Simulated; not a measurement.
Single-point calculation of In2O3 (charge +0.5)

- system: In2O3 (10 atoms in the cell, total charge +0.5)
- method: DFT r2SCAN, scalar-relativistic, plane waves, PAW, no spin polarisation

The structure derives from an entry of the Crystallography Open Database. Figures and captions count atoms from 1; the log counts them from 0 in places.

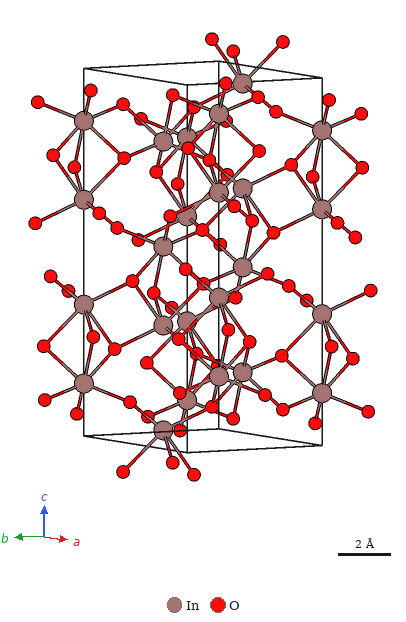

*The input geometry (ball-and-stick view of the cell 3 times as large as that of the calculation, set on its symmetry axes, seen at an oblique angle; bonded neighbours outside the cell are drawn too).*

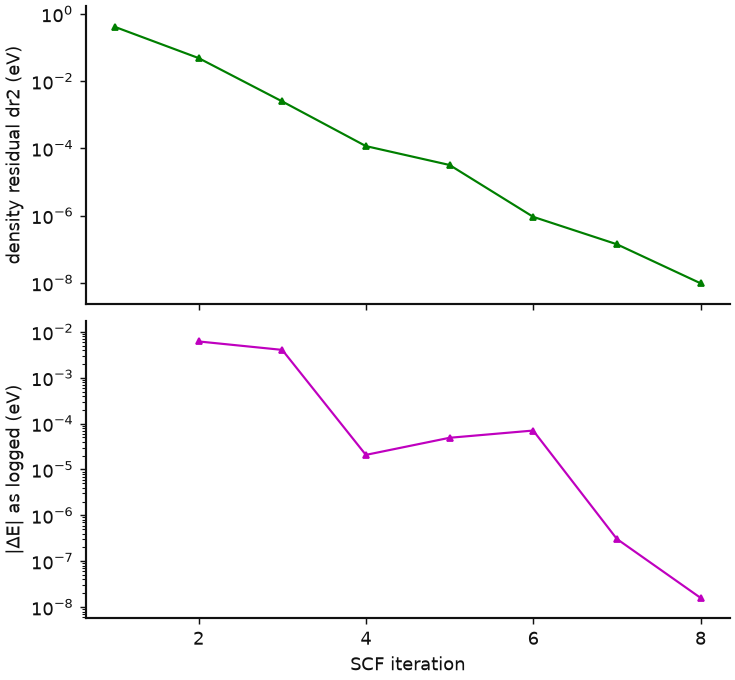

*Convergence of the self-consistent field: density residual dr2 and size of the energy change against the SCF iteration.*

The residual falls at every step.

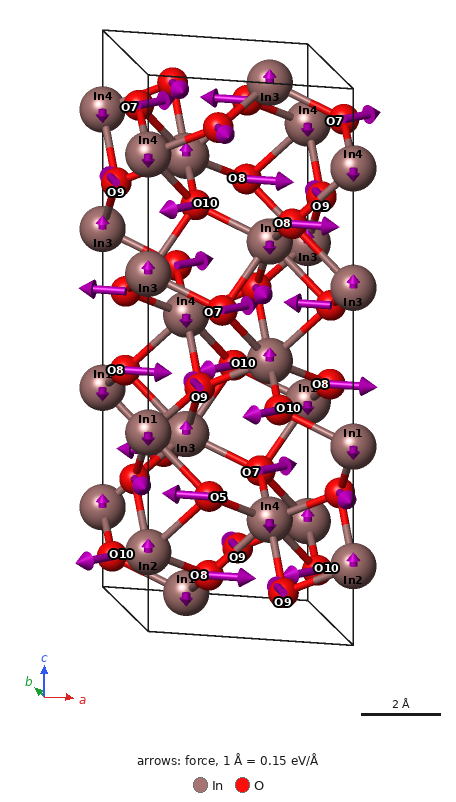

*Forces on the atoms as pink arrows (ball-and-stick view of the cell 3 times as large as that of the calculation, set on its symmetry axes, seen slightly off an axis; atoms are numbered from 1 in the order of the input).*

The largest act on all 6 O atoms (0.19 eV/Å). The geometry is not a stationary point of this energy.

These pictures come from the run below.

Input file:
```yaml
crystal:
  lattice:
    - [-2.7435, 4.7518813905, 0.0]
    - [-5.487, 0.0, 0.0]
    - [-2.7435, 1.5839604635, 4.8366666667]
  atoms:
    - { symbol: In, position: [0.64269, 0.64269, 0.07193] }
    - { symbol: In, position: [0.85731, 0.85731, 0.42807] }
    - { symbol: In, position: [0.35731, 0.35731, 0.92807] }
    - { symbol: In, position: [0.14269, 0.14269, 0.57193] }
    - { symbol: O, position: [0.75, 0.452, 0.75] }
    - { symbol: O, position: [0.048, 0.75, 0.75] }
    - { symbol: O, position: [0.452, 0.048, 0.75] }
    - { symbol: O, position: [0.25, 0.548, 0.25] }
    - { symbol: O, position: [0.952, 0.25, 0.25] }
    - { symbol: O, position: [0.548, 0.952, 0.25] }
total_charge: 0.5
basis:
  ecutwfc: 500
  fft_grid_basis: typed
kpoints:
  mp_grid: { grid: [6, 6, 6] }
hamiltonian:
  xc: r2scan
  pseudopotentials: { kind: paw }
scf:
  occupations: { method: gaussian, width: 0.05 }
output:
  forces: true
  stress: true
  eigenvalues: true
  bader: true
  write_density: true
  volumetric_format: npy
```

Run as:
```bash
dft run input.yaml --threads 2 --pin off --max-ram 4096MiB --backend cpu --events-out ev --progress --plain --runs-dir out
```

What the program printed:
```
Engine: dft, x86_64-unknown-linux-gnu
Pseudopotentials: kind: paw
Pseudopotential: In, paw, valence charge 13, recommended cutoff 500 eV (meta_gga), In.paw
Pseudopotential: O, paw, valence charge 6, recommended cutoff 500 eV (meta_gga), O.paw
Functional definition: r2SCAN
  parameter k0 = 0.174
  parameter k1 = 0.065
  parameter a1 = 4.9479
  exchange = r2scan_x(k0 = k0, k1 = k1, a1 = a1)
  correlation = r2scan_c
Crystal: 10 atoms, lattice volume = 126.109 Å³
Basis set: ecut = 500 eV, 3227 PW (Γ), exchange–correlation on 180×180×180 points (64 copies of the dense FFT grid, shifted against one another)
Bands: 54, of which v1, the nominal top of the filled ones, is band 44 counted from 1 (43 counted from 0)
Symmetry: 12 space group operations
Space group: R-3c (ITA 167), of the structure as read, at distance tolerance 5.0e-5 Å
k-points: 32 of 216
Non-local potential: In, projectors of the file, l = 0: 2, l = 1: 2, l = 2: 2, l = 3: 2
Non-local potential: O, projectors of the file, l = 0: 2, l = 1: 2, l = 2: 1
PAW form: soft (Blöchl's): semilocal exchange-correlation on the pseudo side does not see the compensation charge
PAW frozen core: In, regenerated for the run's functional (the file was generated under x = pbe(κ = 0.804, μ = 0.2195149727645171), c = pbe(β = 0.06672455060314922))
PAW frozen core: O, regenerated for the run's functional (the file was generated under x = pbe(κ = 0.804, μ = 0.2195149727645171), c = pbe(β = 0.06672455060314922))
PAW one-centre angular grid: In, 590 points (default); XC on 289 of its mesh's 2783 points in the sphere
PAW one-centre angular grid: O, 302 points (default); XC on 160 Gauss nodes
Initial density: superposition of atomic densities (neutral atoms scaled as one to the charged cell's electrons: chi_scale 0, normalization atom), corrected by the library's trained network
Initial wavefunctions: pseudopotential atomic-orbital guess
Functional: x = r2scan, c = r2scan; τ floored in thin density (d = 2e-4 eV/Å³)
SCF iter   1: F=—  HF=-25865.727920 eV  |F-HF|=—  |Δ(HF+E_count)|=         —  Δρ=2.15e-2  dr2=4.10e-1  dr2_τ=3.04e-1  ethr=1.77e-3  ⟨swp⟩=6.1  Hψ=7044  notcnv=0  defer=21
preconditioner: auto → LDOS  [metal: Δε(μ)=0.011 eV  Ē_g=17.542 eV  σ=0.050 eV  W_gap=0.13  n_scr=32 (ndim 8)  ℏωp=30.9 eV  f_vac=0.020  D(μ)=11.13/eV (n_scr^D=138)  β→1.0]
SCF iter   2: F=—  HF=-25865.721730 eV  |F-HF|=—  |Δ(HF+E_count)|=   6.19e-3  Δρ=8.85e-3  dr2=4.85e-2  dr2_τ=6.18e-3  ethr=4.68e-4  ⟨swp⟩=3.0  Hψ=3727  notcnv=0  defer=149
SCF iter   3: F=—  HF=-25865.717682 eV  |F-HF|=—  |Δ(HF+E_count)|=   4.05e-3  Δρ=1.47e-3  dr2=2.49e-3  dr2_τ=1.85e-4  ethr=5.54e-5  ⟨swp⟩=2.0  Hψ=3135  notcnv=0  defer=149
SCF iter   4: F=—  HF=-25865.717703 eV  |F-HF|=—  |Δ(HF+E_count)|=   2.08e-5  Δρ=3.22e-4  dr2=1.17e-4  dr2_τ=1.62e-5  ethr=2.84e-6  ⟨swp⟩=2.0  Hψ=2660  notcnv=0  defer=149
SCF iter   5: F=—  HF=-25865.717752 eV  |F-HF|=—  |Δ(HF+E_count)|=   4.91e-5  Δρ=1.51e-4  dr2=3.21e-5  dr2_τ=4.02e-6  ethr=1.34e-7  ⟨swp⟩=2.0  Hψ=2936  notcnv=0  defer=149
SCF iter   6: F=—  HF=-25865.717822 eV  |F-HF|=—  |Δ(HF+E_count)|=   7.06e-5  Δρ=2.86e-5  dr2=9.22e-7  dr2_τ=7.88e-8  ethr=3.67e-8  ⟨swp⟩=2.0  Hψ=2647  notcnv=0  defer=149
SCF iter   7: F=—  HF=-25865.717823 eV  |F-HF|=—  |Δ(HF+E_count)|=   3.06e-7  Δρ=1.09e-5  dr2=1.41e-7  dr2_τ=3.99e-9  ethr=1.14e-10  ⟨swp⟩=11.8  Hψ=8932  notcnv=0
SCF iter   8: F=-25865.717823 eV  HF=-25865.717823 eV  |F-HF|=5.93e-9  |Δ(HF+E_count)|=   1.59e-8  Δρ=3.03e-6  dr2=9.76e-9  dr2_τ=4.23e-10  ethr=1.14e-10  ⟨swp⟩=4.0  Hψ=5237  notcnv=0
SCF 1 converged in 8 iterations: F = -25865.717823 eV  dr2 = 9.76e-9
  greatest PAW one-centre occupation: 0.989 electrons in one spin orbital (limit 2), on the In atom at site 3 (counted from 0), in its partial waves of l = 2
SCF converged after 8 iterations
Free energy (F): -25865.717823 eV
Harris-Foulkes:  -25865.717823 eV  (|F-HF|=5.93e-9)
Internal energy: -25865.703209 eV  (E = F + TS)
E sigma→0 (E₀):  -25865.710516 eV
Entropy (-TS):   -0.014614 eV (-1.461 meV/atom)
Fermi energy:    8.430280 eV
--- Per-component energies (eV) ---
  E_band       = -25.826073
  E_kinetic    = 2032.990163
  E_local      = -5872.723566  (includes V_loc(G=0)·N_el)
  E_nonlocal   = 1773.880506
  E_hartree    = 2264.209948
  E_xc         = -1231.825548
  E_vxc        = -1042.614816  (∫ρ·V_xc dr)
  E_paw        = -17724.801821  (= ΣΔE_a)
  E_vpaw       = -1513.619321  (= ΣTr[D̂ρ^β])
  E_aug_tail   = 0.005940  (compensation charges beyond the density's cutoff)
  E_vtau       = 67.834438  (kinetic-family band-sum trace: ∫τ·v_τ [+ j·A + Jᵃ·Aᵃ] dr)
  E_ewald      = -7111.109369
  E_core_change = 3.670538  (= ΣΔE_core)
  E_smearing   = -0.014614  (= −TS)
  E_closure    = 0.000000  (closes the sum)
  E_deformation_potential = 8.920251  (in the stress; not in F)
  Σ components = -25865.717823   (vs F -25865.717823, Δ=0.00e0)
--- Forces (eV/Å), atoms counted from 1 ---
  atom   1  In     0.00000000    -0.00000000    -0.05358028
  atom   2  In     0.00000000     0.00000000     0.05358028
  atom   3  In    -0.00000000     0.00000000     0.05358028
  atom   4  In    -0.00000000    -0.00000000    -0.05358028
  atom   5  O     -0.19086899     0.00000000    -0.00000000
  atom   6  O      0.09543450    -0.16529740     0.00000000
  atom   7  O      0.09543450     0.16529740     0.00000000
  atom   8  O      0.19086899    -0.00000000     0.00000000
  atom   9  O     -0.09543450     0.16529740    -0.00000000
  atom  10  O     -0.09543450    -0.16529740    -0.00000000
  max |Σ_I F_I| component: 2.78e-17 eV/Å
--- Stress (GPa, compression-positive) ---
        3.991605      -0.000000      -0.000000
       -0.000000       3.991605       0.000000
        0.000000       0.000000       3.100936
  P = ⅓ Tr σ = 3.6947 GPa (36.947 kbar)
--- Band table (eV; the first three rows and the last of 32) ---
  k-point 0: bands = ["-10.0565", "-9.1961", "-9.1961", "-9.0019", "-9.0019", "-8.9171", "-4.0417", "-4.0417", "-3.8882", "-3.8882", "-3.8674", "-3.7449", "-3.7137", "-3.7137", "-3.6714", "-3.6714", "-3.6163", "-3.6163", "-3.5313", "-3.5002", "-3.4988", "-3.4988", "-3.2312", "-3.2312", "-2.5571", "-2.5571", "2.9789", "3.3503", "4.5032", "4.5032", "5.2312", "5.6023", "5.8568", "5.8568", "6.0037", "7.7344", "7.7344", "8.0156", "8.0903", "8.0903", "8.2098", "8.2098", "8.4509", "8.4509", "10.4967", "14.9182", "15.6558", "16.6300", "18.6765", "18.7289", "18.7289", "18.8981", "19.3988", "19.3988"]
  k-point 1: bands = ["-9.9880", "-9.1835", "-9.1835", "-9.0153", "-9.0153", "-9.0026", "-4.0277", "-4.0277", "-3.8757", "-3.8703", "-3.8703", "-3.8180", "-3.7361", "-3.7361", "-3.6814", "-3.6814", "-3.6001", "-3.6001", "-3.4950", "-3.4950", "-3.4894", "-3.4660", "-3.2071", "-3.2071", "-2.6240", "-2.6240", "3.0381", "3.5692", "4.6358", "4.6358", "4.7154", "6.0032", "6.0102", "6.0102", "6.0828", "7.3678", "7.3678", "7.4001", "8.0391", "8.0391", "8.3143", "8.3143", "8.4190", "8.4190", "11.1870", "14.8409", "15.7618", "16.6713", "18.3194", "18.7042", "18.8418", "18.8418", "19.3683", "19.3683"]
  k-point 2: bands = ["-9.7957", "-9.2284", "-9.1488", "-9.1488", "-9.0518", "-9.0518", "-3.9852", "-3.9852", "-3.9012", "-3.9001", "-3.8613", "-3.8613", "-3.7606", "-3.7606", "-3.7074", "-3.7074", "-3.5598", "-3.5598", "-3.4933", "-3.4933", "-3.4536", "-3.4057", "-3.1286", "-3.1286", "-2.7915", "-2.7915", "3.2496", "4.1067", "4.1538", "5.0228", "5.0228", "5.9391", "6.1566", "6.1566", "6.2881", "6.6595", "6.9651", "6.9651", "7.9213", "7.9213", "8.2119", "8.2119", "8.3855", "8.3855", "12.4243", "14.4636", "16.0977", "16.7498", "17.7762", "18.1740", "19.0583", "19.0583", "19.3108", "19.3108"]
  k-point 31: bands = ["-9.4960", "-9.4960", "-9.1739", "-9.1739", "-9.0170", "-9.0170", "-3.9763", "-3.9763", "-3.8762", "-3.8762", "-3.8434", "-3.8434", "-3.7934", "-3.7934", "-3.6592", "-3.6592", "-3.6257", "-3.6257", "-3.4762", "-3.4762", "-3.4590", "-3.4590", "-3.2609", "-3.2609", "-2.8044", "-2.8044", "3.9113", "3.9113", "4.2958", "4.2958", "5.6546", "5.6546", "5.8999", "5.8999", "6.8204", "6.8204", "7.2573", "7.2573", "7.6875", "7.6875", "8.2100", "8.2100", "8.3492", "8.3492", "14.5492", "14.5492", "15.2476", "15.2476", "17.2094", "17.2094", "18.8268", "18.8268", "19.8983", "19.8983"]
--- Bader charges: 10 sites ---
  site symbol  charge [e]  shift [e]
     0     In      1.9832     0.0017
     1     In      1.9832     0.0017
     2     In      1.9832     0.0017
     3     In      1.9832     0.0017
     4      O     -1.2388     0.0012
     5      O     -1.2388     0.0012
     6      O     -1.2388     0.0012
     7      O     -1.2388     0.0012
     8      O     -1.2388     0.0012
     9      O     -1.2388     0.0012
  estimated error of the sums over rays = 3.2e-4 e
```

Results in brief:

| quantity | value |
| --- | --- |
| outcome | converged |
| space group (tolerance 0.01 Å) | R-3c (167) |
| electrons treated | 87.500 |
| free energy | −25865.7178 eV |
| Fermi energy | 8.430 eV |
| gap on the k-point mesh | none (metallic) |
| pressure | 3.69 GPa |
| largest force (length of the vector) | 0.191 eV/Å |
| hardware | 2 threads of Intel Xeon (Granite Rapids), 32 GiB of memory available, shared host |
| wall time | 38 s (CPU time 75 s) |
| peak memory | 0.98 GiB |
